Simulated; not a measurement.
# W: a failed or faulty run and its cure

System: W (Fm-3m, 1 atom in the cell).
Method of run A: DFT, LDA, plane waves, PAW.

The structure derives from an entry of the Crystallography Open Database. Text and figures count atoms from 1; the logs count them from 0 in places.

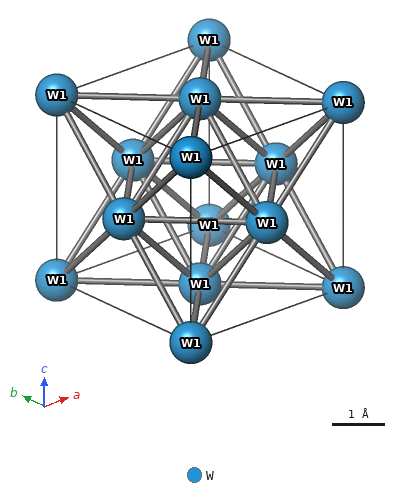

**Figure 1.** The starting structure (ball-and-stick view of the cell 4 times as large as that of the calculation, set on its symmetry axes, seen at an oblique angle; atoms are numbered from 1 in the order of the input). Near neighbours in the crystal (not all of them lie inside the picture): W has 12 W at 2.79 Å.

Input file, run A:
```yaml
crystal:
  lattice:
    - [0.0, 1.9709002701, 1.9709002701]
    - [1.9709002701, 0.0, 1.9709002701]
    - [1.9709002701, 1.9709002701, 0.0]
  atoms:
    - { symbol: W, position: [0.0, 0.0, 0.0] }
basis:
  ecutwfc: 30
kpoints:
  mp_grid: { grid: [20, 20, 20] }
hamiltonian:
  xc: lda
scf:
  occupations: { method: fermi_dirac, width: 0.15 }
  max_iter: 80
output:
  forces: true
  eigenvalues: true
  stress: true
relax:
  adjacent_minimum: "off"
  f_tol: 0.001
  max_steps: 60
  cell: { stress_tol: 0.02, p_target: 15.0 }
```

Launched with:
```bash
dft run input.yaml --threads 1 --pin off --max-ram 3072MiB --backend cpu --events-out ev --progress --plain --runs-dir out
```

Hardware: 1 thread of Intel Xeon @ 2.50GHz (Skylake/Cascade Lake), 189 GiB of memory available, shared host.

Output (run A):
```
Error: inconsistent input (basis.ecutwfc, kpoints): the smallest per-k basis holds n_pw = 4 plane waves (k-point 255, counted from 0 among those solved) but the deck needs at least 8 band(s) per channel, and no run solves more bands than the smallest per-k basis has plane waves; raise basis.ecutwfc until the smallest per-k basis, which caps the automatic band count, holds at least 8 plane waves
```

> Diagnose this run and give a change of the input that cures it.

The input was spoiled on purpose: a cutoff far too low (`basis.ecutwfc`). The plane-wave basis is far from complete, so energies, forces and above all the stress are wrong. The program refused the input: “inconsistent input (basis.ecutwfc, kpoints): the smallest per-k basis holds n_pw = 4 plane waves (k-point 255, counted from 0 among those solved) but the deck needs at least 8 band(s) per channel, and no run solves more bands than the smallest per-k basis has plane waves …” Results are sensitive to the k-point mesh.

A run of the same system that converges differs from this input as follows (lines with − go, lines with + come):
```diff
-  ecutwfc: 30
+  ecutwfc: 420
-  max_iter: 80
```

Output, shortened to warnings, some set-up lines, iterations and results (run B):
```
Basis set: ecut = 420 eV, 307 PW (Γ)
Symmetry: 48 space group operations
k-points: 256 of 8000
Initial density: superposition of atomic densities (neutral atoms: chi_scale 0, normalization atom), corrected by the library's trained network
[...]
SCF iter   1: F=—  HF=-10129.388082 eV  |F-HF|=—  |Δ(HF+E_count)|=         —  Δρ=7.99e-3  dr2=8.32e-3  ethr=1.77e-3  ⟨swp⟩=5.0  Hψ=15171  notcnv=0
SCF iter   2: F=—  HF=-10129.384783 eV  |F-HF|=—  |Δ(HF+E_count)|=   3.30e-3  Δρ=2.97e-3  dr2=5.98e-4  ethr=5.94e-5  ⟨swp⟩=1.2  Hψ=5051  notcnv=0
SCF iter   3: F=—  HF=-10129.384707 eV  |F-HF|=—  |Δ(HF+E_count)|=   7.58e-5  Δρ=8.48e-4  dr2=3.27e-5  ethr=4.27e-6  ⟨swp⟩=1.8  Hψ=3160  notcnv=0
SCF iter   4: F=—  HF=-10129.384708 eV  |F-HF|=—  |Δ(HF+E_count)|=   8.35e-7  Δρ=4.42e-5  dr2=9.91e-8  ethr=2.34e-7  ⟨swp⟩=1.1  Hψ=3000  notcnv=0
SCF iter   5: F=-10129.384708 eV  HF=-10129.384708 eV  |F-HF|=9.60e-9  |Δ(HF+E_count)|=  1.20e-10  Δρ=9.17e-6  dr2=1.14e-8  ethr=7.08e-10  ⟨swp⟩=2.0  Hψ=4709  notcnv=0
[... 23 lines ...]
SCF iter   3: F=—  HF=-10129.363250 eV  |F-HF|=—  |Δ(HF+E_count)|=   6.23e-9  Δρ=1.05e-6  dr2=8.59e-11  ethr=3.65e-11  ⟨swp⟩=2.4  Hψ=3947  notcnv=0
SCF iter   4: F=—  HF=-10129.363250 eV  |F-HF|=—  |Δ(HF+E_count)|=  7.82e-11  Δρ=2.14e-7  dr2=2.13e-12  ethr=1.00e-12  ⟨swp⟩=2.1  Hψ=4474  notcnv=0
SCF iter   5: F=-10129.363250 eV  HF=-10129.363250 eV  |F-HF|=5.46e-12  |Δ(HF+E_count)|=  1.82e-12  Δρ=1.06e-8  dr2=4.13e-15  ethr=1.00e-12  ⟨swp⟩=5.0  Hψ=9804  notcnv=0
SCF 5 converged in 5 iterations: F = -10129.363250 eV  dr2 = 4.13e-15
relax step   5: F+E_penalty+E_count = -10129.36325046 eV  Δ(F+E_penalty+E_count) = +7.226e-5 eV  max|allowed force component| = 0.000e0 eV/Å  Δτ_max = 0.0000 Å  P = +15.014 …
basis re-selected at this cell: Δ(F+E_penalty+E_count) = +7.226e-5 eV, ΔP = -0.001 GPa vs the last step (what re-selecting the basis moved, of the pressure what is left beyond the Pulay correction that the steps carried, after the strain that the cell walked since its last selection, with what the …
SCF converged after 5 iterations
Free energy (F): -10129.363250 eV
Harris-Foulkes:  -10129.363250 eV  (|F-HF|=5.46e-12)
Internal energy: -10129.284185 eV  (E = F + TS)
E sigma→0 (E₀):  -10129.323718 eV
Entropy (-TS):   -0.079066 eV (-79.066 meV/atom)
Fermi energy:    23.209016 eV
--- Per-component energies (eV) ---
  E_band       = -65.231941
  E_kinetic    = 454.102181
  E_local      = -569.324057  (includes V_loc(G=0)·N_el)
  E_nonlocal   = 7.240825
  E_hartree    = 206.810789
  E_xc         = -266.112801
  E_vxc        = -240.315822  (∫ρ·V_xc dr)
  E_paw        = -8310.035097  (= ΣΔE_a)
  E_vpaw       = -130.556581  (= ΣTr[D̂ρ^β])
  E_aug_tail   = -0.000064  (compensation charges beyond the density's cutoff)
  E_ewald      = -1652.249114
  E_core_change = 0.283153  (= ΣΔE_core)
  E_smearing   = -0.079066  (= −TS)
  E_closure    = -0.000000  (closes the sum)
  Σ components = -10129.363250   (vs F -10129.363250, Δ=0.00e0)
--- Forces (eV/Å), atoms counted from 1 ---
  atom   1  W      0.00000000    -0.00000000     0.00000000
  max |Σ_I F_I| component: 6.57e-32 eV/Å
--- Stress (GPa, compression-positive) ---
       15.014412      -0.000000      -0.000000
       -0.000000      15.014412      -0.000000
       -0.000000      -0.000000      15.014412
  P = ⅓ Tr σ = 15.0144 GPa (150.144 kbar)
--- Relaxed structure (4 steps of the walk, 3 accepted, 1 SCFs on fresh bases) ---
  F+E_penalty+E_count = -10129.36325046 eV   max|allowed force component| = 0.000e0 eV/Å   (the final SCF, on the basis selected at the relaxed cell)
  cell:  # Å, volume = 15.0116 Å³
    - [-4.649526980017227e-34, 1.957936613076855, 1.957936613076855]
    - [1.957936613076855, -4.299220152755655e-34, 1.957936613076855]
    - [1.957936613076855, 1.957936613076855, -2.9616849941205615e-34]
  atoms:
    - { symbol: W, position: [0.0, 0.0, 0.0] }
```

The two runs side by side:

| quantity | run A | run B |
| --- | --- | --- |
| outcome | refused | converged |
| free energy per atom (eV) | – | −10129.3633 |
| gap on the mesh (eV) | – | 0.00 |
| pressure (GPa) | – | 15.01 |
| volume per atom (Å³) | – | 15.01 |
| largest force (eV/Å) | – | 0.000 |
| SCF iterations | – | 23 |
| irreducible k-points | – | 256 |

Notes on run B: Results are sensitive to the k-point mesh. Spin–orbit coupling is left out, which matters for W. The cell was relaxed to the target pressure of the input; what is minimised is then the enthalpy E + pV.
